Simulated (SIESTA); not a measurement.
## A series of single points on Cu3Pd

System: Cu3Pd (4 atoms in the cell).
Method: Kohn-Sham DFT of a periodic cell, PBEsol, PseudoDojo 0.4 standard, converted to PSML, no spin polarisation (SIESTA 5.4.2).

The 7 runs differ only in the geometry, by an even scaling of the cell at fixed fractional positions. The structure derives from an entry of the Crystallography Open Database.

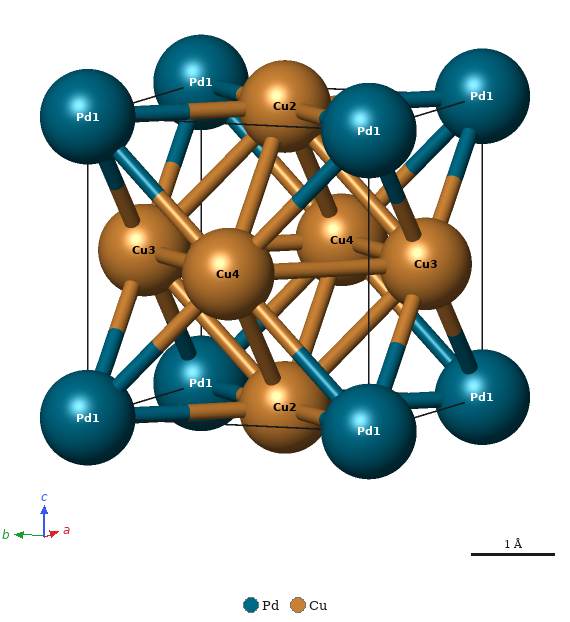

Figure 1. The structure of run 4 (ball-and-stick view of the cell of the calculation, seen at an oblique angle; atoms are numbered from 1 in the order of the input). An atom can appear more than once, as a periodic image.

### Input of run 4
```
SystemName                      Cu3Pd
SystemLabel                     Cu3Pd
NumberOfSpecies                 2
NumberOfAtoms                   4
%block ChemicalSpeciesLabel
  1  46 Pd
  2  29 Cu
%endblock ChemicalSpeciesLabel

LatticeConstant                 1.0 Ang
%block LatticeVectors
     3.6900000000     0.0000000000     0.0000000000
     0.0000000000     3.6900000000     0.0000000000
     0.0000000000     0.0000000000     3.6900000000
%endblock LatticeVectors
AtomicCoordinatesFormat         Fractional
%block AtomicCoordinatesAndAtomicSpecies
     0.0000000000     0.0000000000     0.0000000000  1  Pd
     0.5000000000     0.5000000000     0.0000000000  2  Cu
     0.5000000000     0.0000000000     0.5000000000  2  Cu
     0.0000000000     0.5000000000     0.5000000000  2  Cu
%endblock AtomicCoordinatesAndAtomicSpecies

%block kgrid.MonkhorstPack
    7   0   0  0.0
    0   7   0  0.0
    0   0   7  0.0
%endblock kgrid.MonkhorstPack
XC.Functional                   GGA
XC.Authors                      PBEsol
PAO.BasisSize                   DZP
PAO.EnergyShift                 0.003 Ry
Mesh.Cutoff                     800 Ry
OccupationFunction              FD
ElectronicTemperature           0.05 eV
MaxSCFIterations                120
SCF.MustConverge                false
SCF.Mixer.Method                Pulay
SCF.Mixer.Weight                0.25
SCF.Mixer.History               8
SCF.DM.Tolerance                5.0e-05
SCF.H.Tolerance                 1.0e-03 eV
WriteForces                     true
Charge.Mulliken                 end
Charge.Hirshfeld                end
Charge.Voronoi                  end
SaveRho                         true
SaveElectrostaticPotential      true
%block PAO.Basis
  Pd 5
  n=4 0 2
    2.827 0.000
  n=5 0 2
    8.651 0.000
  n=4 1 2
    3.241 0.000
  n=5 1 1
    8.651
  n=4 2 2
    5.842 0.000
  Cu 5
  n=3 0 2
    2.374 0.000
  n=4 0 2
    7.224 0.000
  n=3 1 2
    2.662 0.000
  n=4 1 1
    7.224
  n=3 2 2
    4.908 0.000
%endblock PAO.Basis
```

Command:
```bash
siesta Cu3Pd.fdf > Cu3Pd.out 2>&1
```

Run 2 has the same physical settings and fractional positions; its lattice vectors (Å) are:
```
   3.640129    0.000000    0.000000
   0.000000    3.640129    0.000000
   0.000000    0.000000    3.640129
```

### Results, with one run withheld

```csv
run,volume per atom (Å³),"free energy per atom, from the lowest run given (meV)",pressure (GPa)
1,11.807,8.56,6.73
2,12.058,?,?
3,12.310,0.00,−0.88
4,12.561,4.17,−4.38
5,12.812,13.52,−7.45
6,13.063,27.28,−9.94
7,13.315,44.59,−12.02
```

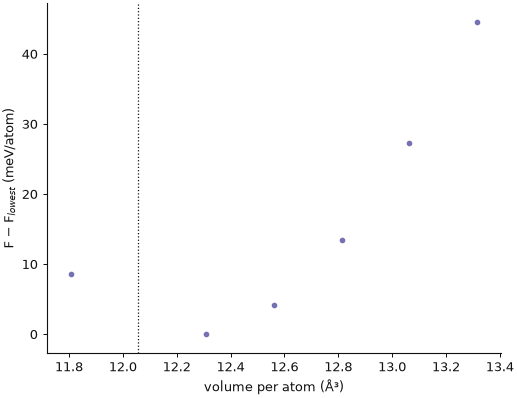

Figure 2. Free energy per atom of the runs given; the dotted line marks run 2.

Estimate the energy of run 2 from the others.

A cubic polynomial in V^(−2/3) (the Birch–Murnaghan form), fitted to the 6 runs given, misses them by at most 0.12 meV per atom. With x = V^(−2/3) − 0.18440 Å⁻², it reads F = 6.3303 − 3367.2 x + 4.1879e+05 x² + 1.2511e+06 x³ (meV per atom). At run 2 it gives 1.09 meV per atom, and the run itself gives 1.41. The slope of the fit gives a pressure −dF/dV of 2.68 GPa there, and the run prints 2.61 GPa. The two needn't agree exactly: the fit is approximate, and the printed stress carries an error of its own. The fit has its minimum at 12.234 Å³ per atom, where V d²F/dV² gives 179 GPa: the bulk modulus at this level, since symmetry fixes the shape and the positions.

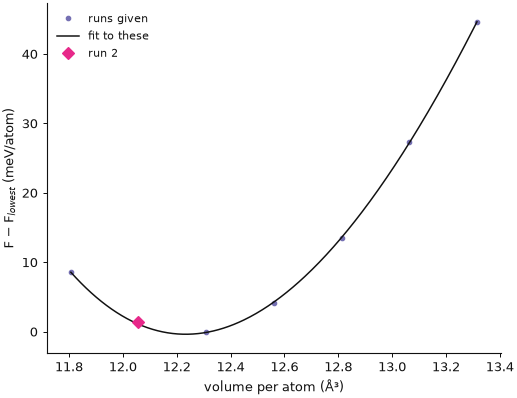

Figure 3. The fit and the withheld run.

### Some lines of the output (run 2)
```
[...]
outcell: Cell volume (Ang**3)        :     48.2337
stepf: Fermi-Dirac step function
siesta: Etot    =    -19061.096292
siesta: FreeEng =    -19061.143220
        iscf     Eharris(eV)        E_KS(eV)     FreeEng(eV)     dDmax    Ef(eV) dHmax(eV)
siesta: E_KS(eV) =           -19134.7860
siesta: E_KS - E_eggbox =    -19134.7860
siesta: Etot    =    -19134.785977
siesta: FreeEng =    -19134.796676
siesta:         Fermi =      -3.970032
siesta: Cell volume =         48.233673 Ang**3
    Orbital volume contribution        =           3.834823 eV
```

Notes: Points of doubt noted for this run: mulliken charges of long orbitals. With a small basis of atomic orbitals these values can differ much from converged plane-wave results.

Run times: 7 timed runs behind this (PBEsol single point; inputs of 4 atoms) took 2.7 to 3.8 min of wall time each (median 3.5 min), on one thread of AMD EPYC 7R43 (Zen 3). The hosts were shared with other jobs, which can slow a run.
